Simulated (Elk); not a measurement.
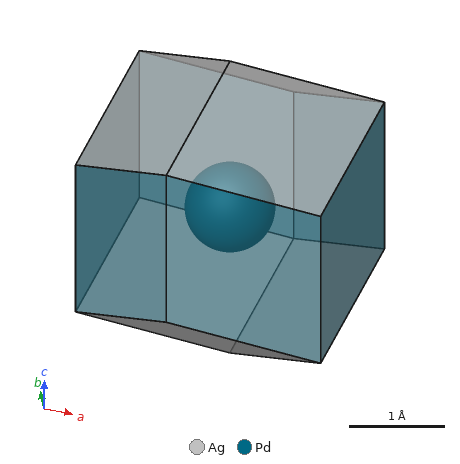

The polyhedron is the computed Voronoi (Dirichlet) cell of the central atom: each face lies in the plane that bisects the line to a neighbour. Central atom: Pd (3b) in AgPd; faces take the colour of the neighbour behind them. Geometry: the structure of a calculation's input, shown in its standard cell.

AgPd, space group R-3m:H (No. 166), a = 2.824 Å, b = 2.824 Å, c = 13.903 Å, α = 90.00°, β = 90.00°, γ = 120.00°

```tsv
site	Wyckoff	x	y	z
Ag	3a	0.0000	0.0000	0.0000
Pd	3b	0.6667	0.3333	0.8333
```

> Give the Voronoi index ⟨n3,n4,n5,n6,…⟩ (numbers of faces with 3, 4, 5, 6 … edges).

12 faces, index ⟨0,12,0,0⟩: a rhombic dodecahedron, as in the face-centred cubic structure.

> What is the volume of this Voronoi cell?

16.0 Å³, equal to the mean volume per atom.

> Which neighbours share a face with the central atom?

6 Pd (50 % of the solid angle) and 6 Ag (50 % of the solid angle).

Cost: the run behind this (2 atoms in its input) needed 2.6 min of wall time on one thread (processor not recorded).
